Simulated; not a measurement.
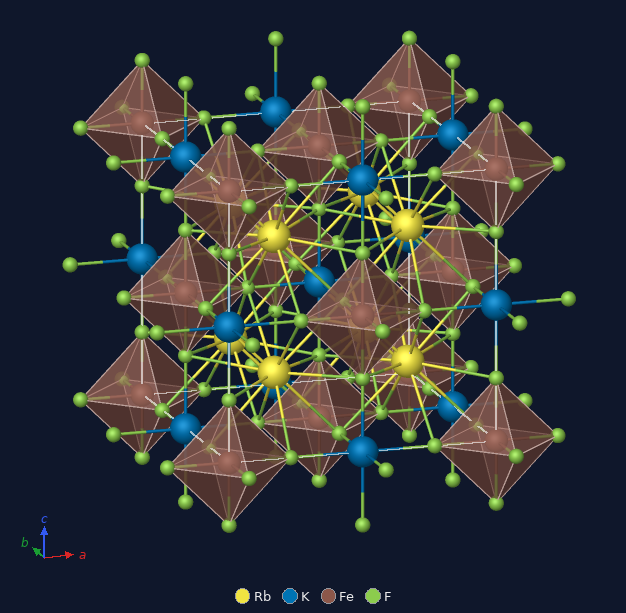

A polyhedral picture of a crystal structure, seen slightly off an axis. The wireframe shows the conventional unit cell. Some neighbours outside the box are added.

The composition is KRb₂FeF₆.

What is the name of this structure type?

Answer. Double perovskite (elpasolite, K₂NaAlF₆ type).

Describe the environment of the Fe atoms.

Answer. Each Fe has six F in an octahedral arrangement.

To which atoms is each F bonded?

Answer. Four Rb, one K and one Fe in a distorted octahedral arrangement.

How do the bonded atoms link up through the crystal?

Answer. With all bonds counted the structure is a three-dimensional framework. Leaving out the bonds to K and Rb, what remains is separate FeF6 groups.

How do the coordination polyhedra connect to each other, and what are they?

Answer. The polyhedra are FeF6 octahedra; they share no atoms with one another.

The cell started as a structure based on an entry of the Crystallography Open Database. Earlier steps of the study may have refined or changed the cell and positions. A calculation with the program used it as input.

At this level of theory the cell isn't at rest (forces up to 1.3 eV/Å), so its distances can differ from those at equilibrium, the more so the softer the solid.

Cost: the PBE+D3(BJ) single point behind this (10 atoms in its input) took 6.8 s on 2 threads of Intel Xeon Platinum 8488C (Sapphire Rapids), with a peak memory of 0.61 GiB. Command: `dft run input.yaml --threads 2 --pin off --max-ram 5120MiB --backend cpu --events-out ev --progress --plain --runs-dir out`. The host was shared, and the program was a development build.
